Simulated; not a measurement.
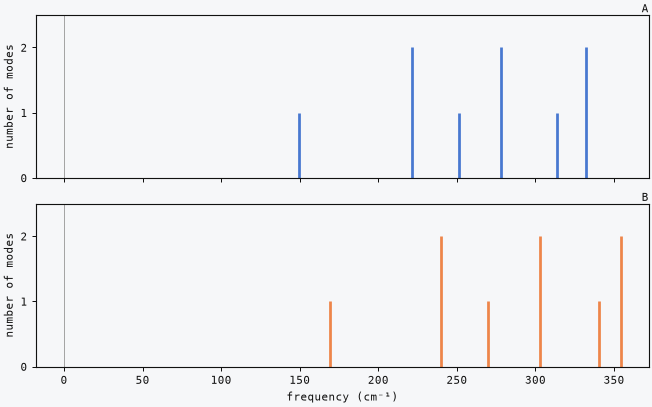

The figure compares two calculations of the zone-centre optical phonon frequencies (the three acoustic modes are left out). The first is for ScAl₃, space group I4/mmm (No. 139).

Cell as given: a = 5.097 Å, b = 5.097 Å, c = 5.097 Å, α = 134.75°, β = 134.75°, γ = 65.92°; 4 atoms.

Calculation: harmonic phonon frequencies at the zone centre with atoms at rest in the given cell, without the long-range term of polar modes, the three translations left out, imaginary frequencies are negative; plane waves with PAW datasets, Γ-centred k mesh. Level: PBE, no spin polarisation.

| setting | value |
| --- | --- |
| wave cutoff | 420 eV |
| k mesh | 16×16×16 |
| occupations | Fermi–Dirac |
| smearing width | 0.15 eV |
| pressure | 8 GPa |
| phonon method | linear response |

In the second, the cell is expanded by 5.0 % in volume, to 17.26 Å³/atom, with shape and atoms relaxed (pressure 3 GPa against 8). The second calculation uses k mesh 14×14×14.

Q: Which of A and B is the second calculation, and what did the change do?

A: A. The highest mode falls from 354.3 to 332.4 cm⁻¹ (−6.2 %) and the lowest optical mode falls from 169.3 to 149.5 cm⁻¹ (−12 %). The shift of the highest mode amounts to a Grüneisen parameter of 1.31.

For both, limits of the calculation: metal sensitive to the k mesh.

Run times: of two timed runs behind this (PBE phonon), the shorter needed 5.1 min of wall time and the longer 6.7 min, on one thread of Intel Xeon Platinum 8259CL (Skylake/Cascade Lake). Launch command: `dft run input.yaml --threads 1 --pin off --max-ram 3072MiB --backend cpu --events-out ev --progress --plain --runs-dir out`. The hosts were shared, so the times are rough. The program was a development build.
